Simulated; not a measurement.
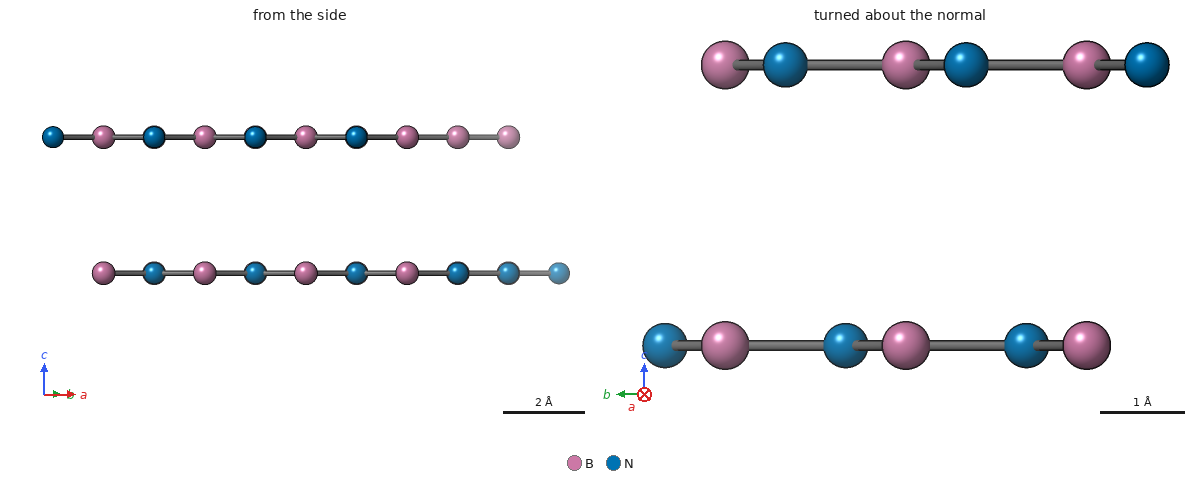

A ball-and-stick picture of a periodic sheet, seen from the side and turned about the normal. The surface normal points up in side views; the vacuum is left out. 4×3 cells are drawn in the plane, with atoms at the edges repeated.

The cell holds 2 B, 2 N.

Question: Name the terminations.

Answer: The top face ends in B and N, the bottom face in B and N. The two faces are alike.

Question: What height do the atoms span?

Answer: About 3.4 Å from the lowest to the highest atom.

Question: What is the stacking of atomic planes, top to bottom?

Answer: Two planes: BN / BN.

Question: What does the bonding look like?

Answer: B sits among three N in a trigonal planar arrangement at about 1.4 Å. The coordination shell of N holds three B in a trigonal planar arrangement at about 1.4 Å. The contacts within bonding distance build BN layers parallel to the surface.

The cell started as a structure based on an entry of the Materials Project, from which a slab or single sheet was cut. The atoms were relaxed in a fixed cell with the program, DFT PBE+D3(BJ), scalar-relativistic, plane waves, PAW.

Run time: the PBE+D3(BJ) relaxation behind this (4 atoms in its input) needed 49 s (wall time) on one thread (processor not recorded). The command was `dft run input.yaml --threads 1 --pin off --max-ram 3072MiB --backend cpu --events-out ev --progress --plain --runs-dir out`. The program was a development build.
